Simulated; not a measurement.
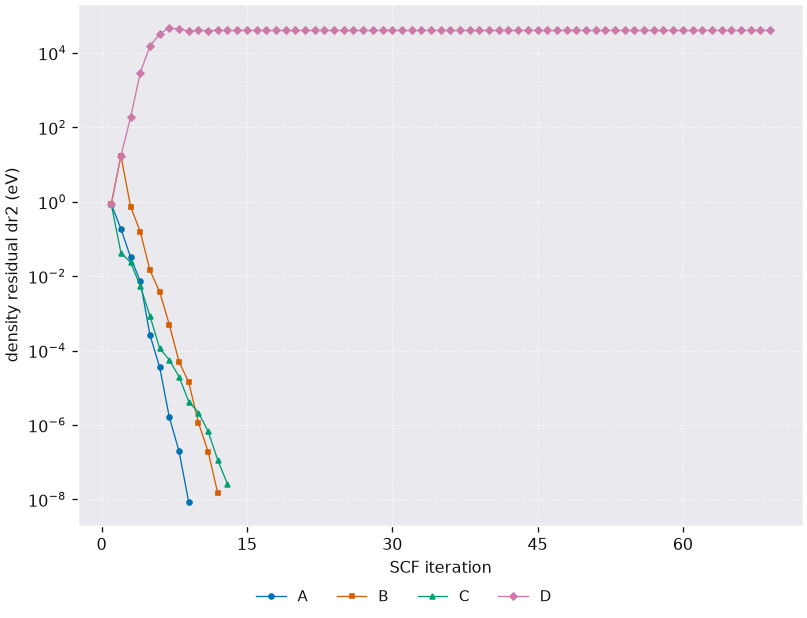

Convergence of one system under several settings.
MgCr2O4 (Cmcm, 14 atoms in the cell); the program, DFT, r2SCAN, PAW, plane waves, scalar-relativistic; cutoff 500 eV, 4×4×2 k-mesh, Fermi–Dirac smearing of 0.1 eV.
All start from atomic densities corrected by a trained network.
Iteration limit: 70.

A: Broyden, beta 0.7, preconditioner ldos
B: Broyden, beta 0.9, history 8, no preconditioner
C: Anderson, beta 0.2, history 4, no preconditioner
D: linear mixing, beta 0.9, no preconditioner

Question: Which runs converged, and in how many iterations?

Answer: Run A converged in 9 iterations. Run B converged in 12 iterations. Run C converged in 13 iterations. Run D was cut off by the time limit at iteration 69 (the residual grew by about 5 orders of magnitude and ended in a two-step oscillation of the energy, not drawn).

Question: Which is quickest by iteration count?

Answer: Run A (Broyden, beta 0.7, preconditioner ldos), with 9 against 12 for the next.

The converged runs agree in energy within 1 meV per atom.

Time and hardware: 4 timed runs behind this (inputs of 14 atoms; 1 unconverged or failed) lasted 16 s to 9.6 min of wall time each, on 2 threads of Arm Neoverse V1. The hosts were shared with other jobs. The program was a development build.
